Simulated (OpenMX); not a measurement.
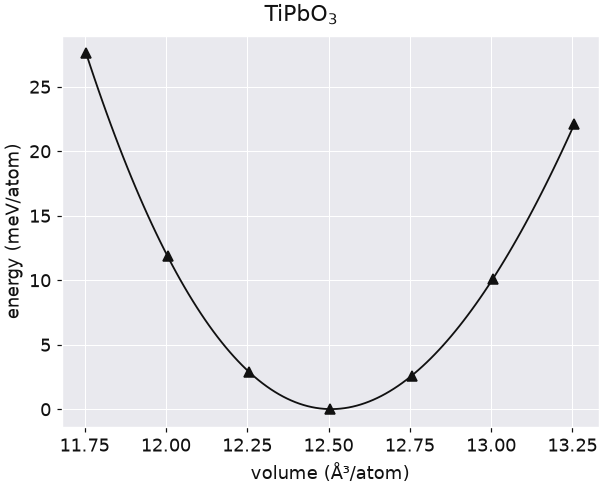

The picture above shows the energy against volume for TiPbO₃, space group Pm-3m (No. 221).

Cell as given: a = 3.969 Å, b = 3.969 Å, c = 3.969 Å, α = 90.00°, β = 90.00°, γ = 90.00°; 5 atoms.

Computed with OpenMX 3.8.5: DFT in numerical atomic orbitals with pseudopotentials, no spin polarisation; energies at scaled volumes of the given cell, shape and fractions fixed, counted from the fit's minimum, third-order Birch-Murnaghan fit. Level: PBE.

- k mesh: 7×7×7
- occupations: Fermi–Dirac
- smearing width: 0.05 eV
- potentials: OpenMX 2013 PBE set
- program settings: basis standard, basis files Pb Pb8.0-s3p2d2f1, basis files Ti Ti7.0-s3p2d1, basis files O O6.0-s2p2d1, grid cutoff 6802.85 eV

**What equilibrium volume and bulk modulus follow from the curve?**

A third-order Birch–Murnaghan fit gives V0 = 12.51 Å³/atom, B0 = 175 GPa and B′ = 4.2.

Limits of the calculation: few d functions beyond semicore; one d function on a transition metal; spin-orbit coupling left out, heavy elements.

Cost: 7 of the runs behind this (PBE single point; inputs of 5 atoms) took 4.2 to 5.3 min of wall time each (median 5 min), on one thread of Arm Neoverse V1. Launch command: `openmx TiPbO3.dat -nt 1 > TiPbO3.std`. The hosts were shared with other jobs, which can slow a run.
